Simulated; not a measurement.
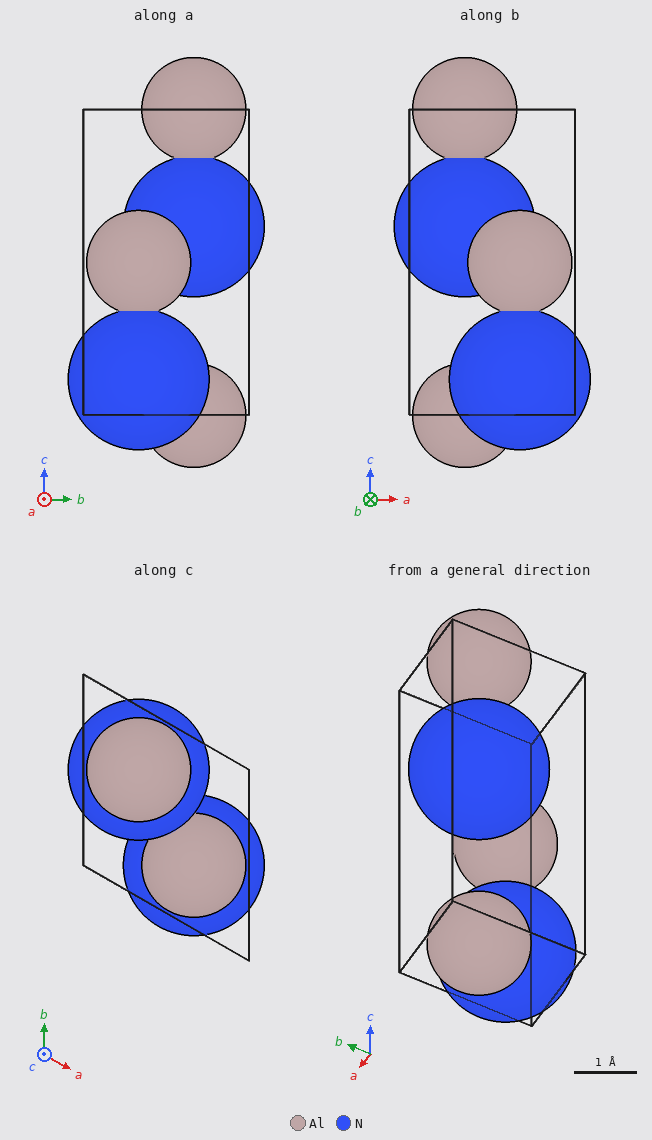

The structure above is drawn in space-filling style and viewed along the a axis, along the b axis, along the c axis and from a general direction. The wireframe shows the conventional unit cell.

The lattice constants are a = 3.114 Å, b = 3.114 Å, c = 4.983 Å, α = 90.00°, β = 90.00°, γ = 120.00°.

**What composition does the cell have?**

AlN. The cell holds 2 Al, 2 N, counting shared atoms by their share.

**Assign the space group.**

P6_3mc (No. 186), with Al on 2b and N on 2b.

**Name the structure type.**

Wurtzite.

Origin of the cell: a structure as deposited in the Crystallography Open Database. Earlier steps of the study may have refined or changed the cell and positions. It went into a calculation with the program.

Time and hardware: the PBEsol phonon run behind this took 1.8 min of wall time on 2 threads of Intel Xeon at 2.7 GHz, with a peak memory of 0.77 GiB. The host was shared, so the time is rough. The program was a development build.
